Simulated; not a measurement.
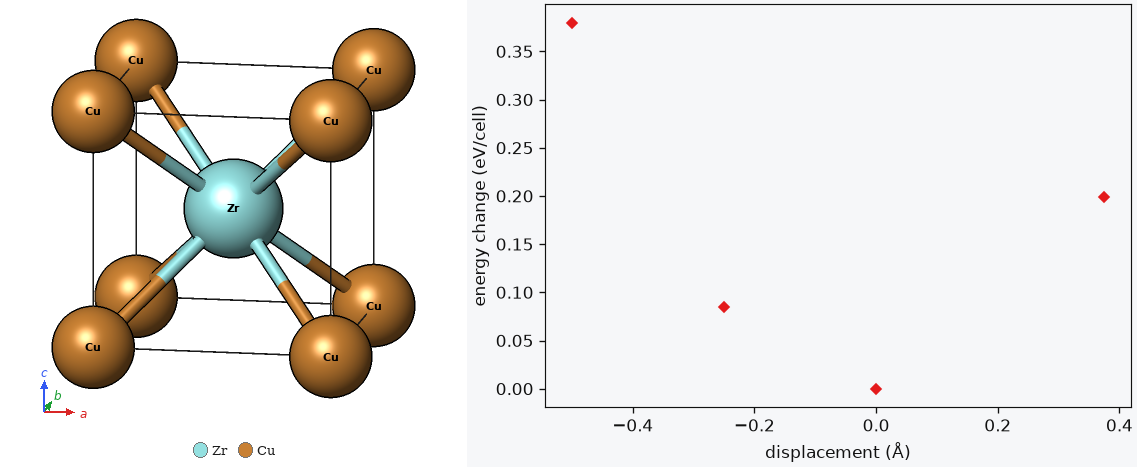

The picture above shows the energy change against displacement for ZrCu, space group Pm-3m (No. 221). The cell is drawn beside the plot.

Starting cell:
```xyz
2
Lattice="3.2527 0.0000 0.0000 0.0000 3.2527 0.0000 0.0000 0.0000 3.2527" Properties=species:S:1:pos:R:3 pbc="T T T"
Zr    1.6263    1.6263    1.6263
Cu    0.0000    0.0000    0.0000
```

Method: all atoms of one element of a crystal moved along a line, all else fixed, by plane-wave density functional theory with PAW datasets, free energies less that of the undisturbed cell, pressure positive in compression; scalar-relativistic. Level: LDA, no spin polarisation.

- wave cutoff: 420 eV
- k mesh: 14×14×14
- occupations: Gaussian
- smearing width: 0.15 eV
- k shift: (0, 0, 0) (mesh steps)
- start: as given
- moved element: Zr
- direction: (0, 1, 0) (Cartesian unit vector)

From this curve and the settings, what does the calculation give for the force along the direction (sum over moved atoms) and pressure at the same points?

The force along the direction (sum over moved atoms) falls from 1.75 eV/Å at displacement −0.500 Å to −1.16 eV/Å at 0.375 Å, and changes sign near 0.00 Å. The pressure goes from 0.452 GPa at displacement −0.500 Å to −2.729 GPa at 0.375 Å, not monotonically, with a low of −6.946 GPa at 0.000 Å, and changes sign near −0.48 Å.

```
displacement (Å)  force along the direction (sum over moved atoms) (eV/Å)  pressure (GPa)
          -0.500                                                     1.75           0.452
          -0.250                                                     0.69          -5.049
           0.000                                                     0.00          -6.946
           0.375                                                    -1.16          -2.729
```

Limits of the calculation: reference crystal is not relaxed.

Run times: 4 of the runs behind this (LDA single point; inputs of 2 atoms) took 6.8 to 27 s of wall time each, on one thread (processor not recorded). Launch command: `dft run input.yaml --threads 1 --pin off --max-ram 1228MiB --backend cpu --events-out ev --progress --plain --runs-dir out`. The program was a development build.
